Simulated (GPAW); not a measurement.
# SnO2 (R-3m) in GPAW: further runs

The runs below take SnO2 through single point, band structure, with TB-mBJ, r2SCAN.

Program: GPAW 26.7.0. These are calculated values, not measurements. Logs are shortened: lines on timing, memory, paths and dates and some standing lists are left out, and cuts for length are marked. The log counts tension as positive stress, the text compression.

### 1 Starting point

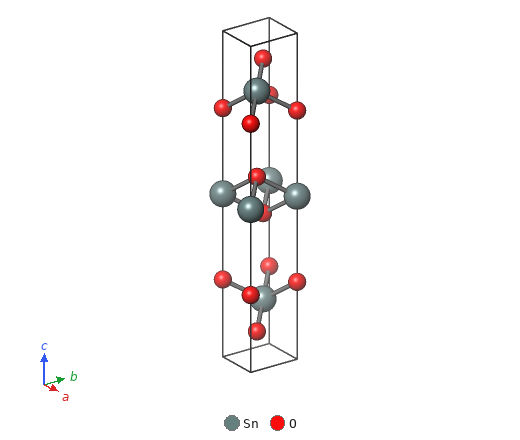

The structure, seen slightly off an axis (tin teal, oxygen red).

Measurements of this composition are mostly on another form, of space group No. 136.

### 2 Single point, TB-mBJ

File run.py:

```python
from ase import Atoms
from ase.dft.bandgap import bandgap
from ase.io import write
from gpaw import GPAW, PW

atoms = Atoms(['Sn', 'O', 'O'],
              cell=[[1.6170930752, 0.9336291223, 4.800592584],
                    [-1.6170930752, 0.9336291223, 4.800592584],
                    [0.0, -1.8672582446, 4.800592584]],
              scaled_positions=[[0.5, 0.5, 0.5],
                                [0.76283, 0.76283, 0.76283],
                                [0.23717, 0.23717, 0.23717]],
              pbc=True)

calc = GPAW(mode=PW(800),
            xc='TB09',
            kpts={'size': (6, 6, 6), 'gamma': True},
            occupations={'name': 'fermi-dirac', 'width': 0.05},
            nbands=24,
            convergence={'density': 1e-05, 'energy': 1e-05},
            eigensolver='cg',
            maxiter=150,
            txt='gpaw.txt')
atoms.calc = calc
energy = atoms.get_potential_energy()
calc.write('gs.gpw')
write('result.traj', atoms)
print('Fermi level:', round(calc.get_fermi_level(), 4), 'eV')
print(f'Gap: {bandgap(calc)[0]:.4f} eV, direct: {bandgap(calc, direct=True)[0]:.4f} eV')
```

Potentials or basis: GPAW PAW data sets for LDA (gpaw-data 1.2.1), pw.

Command:

```console
$ OMP_NUM_THREADS=1 python run.py
```

gpaw.txt:

```text
___ ___ ___ _ _ _
 |   |   |_  | | | |
 | | | | | . | | | |
 |__ |  _|___|_____|  26.7.0
 |___|_|

Input parameters:
  convergence: {density: 1e-05,
                energy: 1e-05}
  eigensolver: cg
  kpts: {gamma: True,
         size: (6, 6, 6)}
  maxiter: 150
  mode: {ecut: 800.0,
         name: pw}
  nbands: 24
  occupations: {name: fermi-dirac,
                width: 0.05}
  xc: TB09

System changes: positions, numbers, cell, pbc, initial_charges, initial_magmoms

Initialize ...

species:
  Sn:
    name:    Tin
    Z:       50.0
    valence: 14
    core:    36
    charge:  0.0  # [|e|]
    compensation charges:
      type: gauss
      rc: 0.38  # [Å]
      lmax: 2
    cutoffs:
      filter: 2.23  # [Å]
      core: 2.35  # [Å]
    projectors
    | kind |    occ | energy [eV] | rcut [Å] |
    |------|--------|-------------|----------|
    |   5s |  2.000 |     -10.799 |    1.201 |
    |   5p |  2.000 |      -3.869 |    1.270 |
    |   4d | 10.000 |     -25.910 |    1.185 |
    |    s |        |      16.413 |    1.201 |
    |    p |        |      23.342 |    1.270 |
    |    d |        |       1.302 |    1.185 |

    Using partial waves for Sn as LCAO basis

  O:
    name:    Oxygen
    Z:       8.0
    valence: 6
    core:    2
    charge:  0.0  # [|e|]
    compensation charges:
      type: gauss
      rc: 0.21  # [Å]
      lmax: 2
    cutoffs:
      filter: 1.17  # [Å]
      core: 0.83  # [Å]
    projectors
    | kind |    occ | energy [eV] | rcut [Å] |
    |------|--------|-------------|----------|
    |   2s |  2.000 |     -23.752 |    0.688 |
    |   2p |  4.000 |      -9.195 |    0.598 |
    |    s |        |       3.459 |    0.688 |
    |    p |        |      18.016 |    0.598 |
    |    d |        |       0.000 |    0.619 |

    Using partial waves for O as LCAO basis

Reference energy: -171921.402948  # eV

Spin-paired calculation

Convergence criteria:
 Maximum [total energy] change in last 3 cyles: 1e-05 eV / valence electron
 Maximum integral of absolute [dens]ity change: 1e-05 electrons / valence electron
 Maximum integral of absolute [eigenst]ate change: 4e-08 eV^2 / valence electron
 Maximum number of scf [iter]ations: 150
 (Square brackets indicate name in SCF output, whereas a 'c' in
 the SCF output indicates the quantity has converged.)

Symmetries present (total): 12

  ( 1  0  0)  ( 1  0  0)  ( 0  1  0)  ( 0  1  0)  ( 0  0  1)  ( 0  0  1)
  ( 0  1  0)  ( 0  0  1)  ( 1  0  0)  ( 0  0  1)  ( 1  0  0)  ( 0  1  0)
  ( 0  0  1)  ( 0  1  0)  ( 0  0  1)  ( 1  0  0)  ( 0  1  0)  ( 1  0  0)

  ( 0  0 -1)  ( 0  0 -1)  ( 0 -1  0)  ( 0 -1  0)  (-1  0  0)  (-1  0  0)
  ( 0 -1  0)  (-1  0  0)  ( 0  0 -1)  (-1  0  0)  ( 0  0 -1)  ( 0 -1  0)
  (-1  0  0)  ( 0 -1  0)  (-1  0  0)  ( 0  0 -1)  ( 0 -1  0)  ( 0  0 -1)

216 k-points: 6 x 6 x 6 Monkhorst-Pack grid + [1/12,1/12,1/12]
32 k-points in the irreducible part of the Brillouin zone
       k-points in crystal coordinates                weights
   0:     0.00000000    0.00000000    0.00000000          1/216
   1:     0.16666667    0.00000000   -0.16666667          6/216
   2:     0.16666667    0.00000000    0.00000000          6/216
   3:     0.16666667    0.16666667   -0.16666667          6/216
   4:     0.16666667    0.16666667    0.00000000          6/216
   5:     0.16666667    0.16666667    0.16666667          2/216
   6:     0.33333333   -0.16666667   -0.16666667          6/216
   7:     0.33333333    0.00000000   -0.33333333          6/216
   8:     0.33333333    0.00000000   -0.16666667         12/216
   9:     0.33333333    0.00000000    0.00000000          6/216
          ...
  31:     0.50000000    0.50000000    0.50000000          1/216

Wave functions: Plane wave expansion
  Cutoff energy: 800.000 eV
  Number of coefficients (min, max): 2216, 2266
  Pulay-stress correction: 0.000000 eV/Ang^3 (de/decut=0.000000)
  Using FFTW library
  ScaLapack parameters: grid=1x1, blocksize=None
  Wavefunction extrapolation:
    Improved wavefunction reuse through dual PAW basis

Occupation numbers: Fermi-Dirac:
  width: 0.0500  # eV

Eigensolver
   CG(niter=4, rtol=3.0e-01)

Densities:
  Coarse grid: 35*35*35 grid
  Fine grid: 70*70*70 grid
  Total Charge: 0.000000

Density mixing:
  Method: separate
  Backend: msr1
  Linear mixing parameter: 0.05
  old densities: 10
  Width of damping distribution: 1.1
  Damping of long wavelength oscillations: 20

Hamiltonian:
  XC and Coulomb potentials evaluated on a 70*70*70 grid
  Using the TB09 Exchange-Correlation functional
  External potential:
    NoExternalPotential

XC parameters: TB09 with 2 nearest neighbor stencil

Number of atoms: 3
Number of atomic orbitals: 17
Number of bands in calculation: 24
Number of valence electrons: 26
Bands to converge: occupied

... initialized

Initializing position-dependent things.

Density initialized from atomic densities
Creating initial wave functions:
  17 bands from LCAO basis set
  7 bands from random numbers

       O

       Sn

       O

Atomic positions and initial magnetic moments

Positions:
   0 Sn     0.000000    0.000000    7.200889    ( 0.0000,  0.0000,  0.0000)
   1 O     -0.000000    0.000000   10.986108    ( 0.0000,  0.0000,  0.0000)
   2 O     -0.000000   -0.000000    3.415670    ( 0.0000,  0.0000,  0.0000)

Unit cell:
           periodic     x           y           z      points  spacing
  1. axis:    yes    1.617093    0.933629    4.800593    35     0.0786
  2. axis:    yes   -1.617093    0.933629    4.800593    35     0.0786
  3. axis:    yes    0.000000   -1.867258    4.800593    35     0.0786

  Lengths:   5.150955   5.150955   5.150955
  Angles:   36.593718  36.593718  36.593718

Effective grid spacing dv^(1/3) = 0.1005

iter:   1  4745.678336
iter:   2  4753.125379   +1.59  -0.86
iter:   3  4754.838671   +0.81  -0.96
iter:   4  4758.059723   +0.23  -1.10
iter:   5  4767.046325   +0.05  -1.22
iter:   6  4768.354843   -0.32  -1.72
iter:   7  4771.890312   -0.96  -1.92
iter:   8  4769.739499   -0.98  -1.92
iter:   9  4770.516888   -1.16  -2.08
iter:  10  4769.351706   -1.78  -2.46
iter:  11  4769.725270   -1.74  -2.38
[... 12 lines left out ...]
iter:  24  4770.809170   -5.22  -3.64
iter:  25  4770.796270   -5.46  -3.51
iter:  26  4770.858798   -4.62  -3.49
iter:  27  4770.871515   -4.60  -4.32
iter:  28  4770.902230   -5.19  -4.24
iter:  29  4770.889786   -5.28  -4.19
iter:  30  4770.908390   -5.69  -4.23
iter:  31  4770.895610   -5.70  -4.12
iter:  32  4770.904443   -5.79  -4.44
iter:  33  4770.900918   -6.12  -4.30
iter:  34  4770.900013   -6.50  -5.75c
iter:  35  4770.899463   -7.29  -5.67c
iter:  36  4770.898099   -7.31  -5.59c
iter:  37  4770.898420   -8.08c -5.51c
iter:  38  4770.897277   -8.01c -5.44c
iter:  39  4770.897300   -8.39c -5.41c
iter:  40  4770.896992   -8.95c -5.26c
iter:  41  4770.896883   -8.65c -5.45c
iter:  42  4770.896716   -8.99c -5.45c
iter:  43  4770.896591   -8.78c -5.53c
iter:  44  4770.896363   -8.88c -5.58c
iter:  45  4770.896311   -8.95c -5.71c
iter:  46  4770.896281c  -9.17c -5.73c

Converged after 46 iterations.

Dipole moment: (0.000000, 0.000000, -0.000000) |e|*Ang

Energy contributions relative to reference atoms: (reference = -171921.402948)

Kinetic:        +68.903421
Potential:      -55.979808
External:        +0.000000
XC:            +4759.045360
Entropy (-ST):   -0.000000
Local:           -1.072692
SIC:             +0.000000
--------------------------
Free energy:   +4770.896281
Extrapolated:  +4770.896281

Showing only first 2 kpts
 Kpt  Band  Eigenvalues  Occupancy
  0    11      3.32228    2.00000
  0    12      4.13247    2.00000
  0    13      7.90452    0.00000
  0    14     11.99746    0.00000

  1    11      3.35049    2.00000
  1    12      4.16414    2.00000
  1    13     10.36303    0.00000
  1    14     14.34949    0.00000

Fermi level: 5.46095

Gap: 3.740 eV
Transition (v -> c):
  (s=0, k=1, n=12, [0.17, 0.00, -0.17]) -> (s=0, k=0, n=13, [0.00, 0.00, 0.00])
Direct/indirect transitions are different
Direct gap: 3.772 eV
Transition at: (s=0, k=0, n=12, [0.00, 0.00, 0.00])
Writing to gs.gpw (mode='')
```

It took 4.1 min on 1 thread of Arm Neoverse V2, shared host; peak memory 0.37 GiB.

Results:

- Band gap on the k mesh: 3.74 eV, indirect (least direct gap 3.77 eV)

Levels at points of the mesh, in eV from the valence-band top:
| k point | band 11 | band 12 | band 13 | band 14 | band 15 | band 16 |
| --- | --- | --- | --- | --- | --- | --- |
| (0.00, 0.00, 0.00) | -0.84 | -0.84 | -0.03 | 3.74 | 7.83 | 13.10 |
| (0.50, 0.00, 0.00) | -1.26 | -0.50 | -0.42 | 6.96 | 9.79 | 12.51 |
| (0.50, 0.50, 0.00) | -1.02 | -0.39 | -0.04 | 6.81 | 9.10 | 12.98 |
| (0.50, 0.50, 0.50) | -0.80 | -0.80 | -0.77 | 4.62 | 7.65 | 13.25 |

Caveat: a model potential gives levels but no total energy; the PAW data sets were made with another functional, which shifts forces and pressure a little; spin-orbit coupling is left out, which moves the levels of the heavy elements.

### 3 Band structure, r2SCAN

Edit run.py of step 2 so:

```diff
@@ -3,2 +3,3 @@
 from ase.io import write
+from ase.units import GPa
 from gpaw import GPAW, PW
@@ -15,3 +16,3 @@
 calc = GPAW(mode=PW(800),
-            xc='TB09',
+            xc='MGGA_X_R2SCAN+MGGA_C_R2SCAN',
             kpts={'size': (6, 6, 6), 'gamma': True},
@@ -20,3 +21,2 @@
             convergence={'density': 1e-05, 'energy': 1e-05},
-            eigensolver='cg',
             maxiter=150,
@@ -25,5 +25,18 @@
 energy = atoms.get_potential_energy()
+forces = atoms.get_forces()
+stress = atoms.get_stress()
 calc.write('gs.gpw')
 write('result.traj', atoms)
+print(f'Energy: {energy:.6f} eV')
+print('Forces (eV/A):')
+print(forces.round(4))
+print('Stress (GPa):', (stress / GPa).round(3))
 print('Fermi level:', round(calc.get_fermi_level(), 4), 'eV')
 print(f'Gap: {bandgap(calc)[0]:.4f} eV, direct: {bandgap(calc, direct=True)[0]:.4f} eV')
+
+path = atoms.cell.bandpath('GLB1,BZGX,QFP1Z,LP', npoints=60, eps=1e-4)
+bs_calc = calc.fixed_density(kpts=path, symmetry='off', nbands=36,
+                             convergence={'bands': 'CBM+6.0', 'eigenstates': 1e-6}, txt='bands.txt')
+bs = bs_calc.band_structure()
+bs.write('bs.json')
+print(f'Gap on the path: {bandgap(bs_calc)[0]:.4f} eV')
```

Potentials or basis: GPAW PAW data sets (gpaw-data 1.2.1), pw.

Command:

```console
$ OMP_NUM_THREADS=1 python run.py
```

It took 7.7 min on 1 thread of Arm Neoverse V2, shared host; peak memory 0.48 GiB.

It converged, with:

| Quantity | Value |
| --- | --- |
| Free energy | -36.1250 eV |
| Pressure | -8.0 GPa |
| Largest force | 0.697 eV/Å |
| Band gap on the k mesh | 2.47 eV, indirect (least direct gap 2.58 eV) |
| Band gap along the path | 2.47 eV, indirect (least direct gap 2.58 eV) |

Forces on the atoms (eV/Å):
```
Sn   0.000  0.000  0.000
O    0.000  0.000  0.697
O    0.000  0.000 -0.697
```

Stress tensor (GPa, compression positive):
```
-8.69  0.00  0.00
 0.00 -8.69  0.00
 0.00  0.00 -6.65
```

Levels at the corners of the path, in eV from the valence-band top:
```tsv
point	band 9	band 10	band 11	band 12	band 13	band 14	band 15
Γ	-1.25	-1.25	-0.87	-0.87	-0.11	2.47	6.43
L	-4.13	-2.93	-1.48	-0.56	-0.56	6.01	8.51
B1	-3.85	-3.49	-2.49	-0.29	-0.28	6.72	10.24
B	-3.85	-3.49	-2.49	-0.29	-0.28	6.72	10.24
Z	-1.32	-1.32	-1.25	-0.82	-0.82	3.72	6.30
Γ	-1.25	-1.25	-0.87	-0.87	-0.11	2.47	6.43
X	-3.70	-3.63	-2.56	-0.29	-0.29	6.75	10.24
Q	-3.70	-3.63	-2.56	-0.29	-0.29	6.75	10.24
F	-4.37	-3.03	-1.15	-0.42	-0.02	5.73	7.68
P1	-4.27	-2.99	-1.18	-0.45	-0.21	5.79	7.95
Z	-1.32	-1.32	-1.25	-0.82	-0.82	3.72	6.30
L	-4.13	-2.93	-1.48	-0.56	-0.56	6.01	8.51
P	-4.27	-2.99	-1.18	-0.45	-0.21	5.79	7.95
```

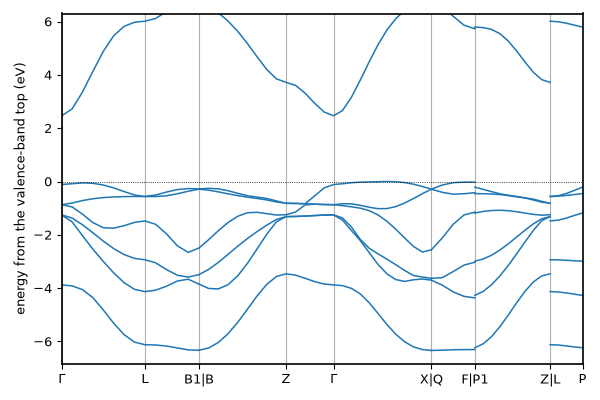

Bands along the path. Deeper bands lie below the picture.

Caveat: the PAW data sets were made with another functional, which shifts forces and pressure a little; spin-orbit coupling is left out, which moves the levels of the heavy elements; the program warned that so skewed a cell can give wrong results. r2SCAN opens gaps a little over a GGA but as a rule still falls short of measured ones.
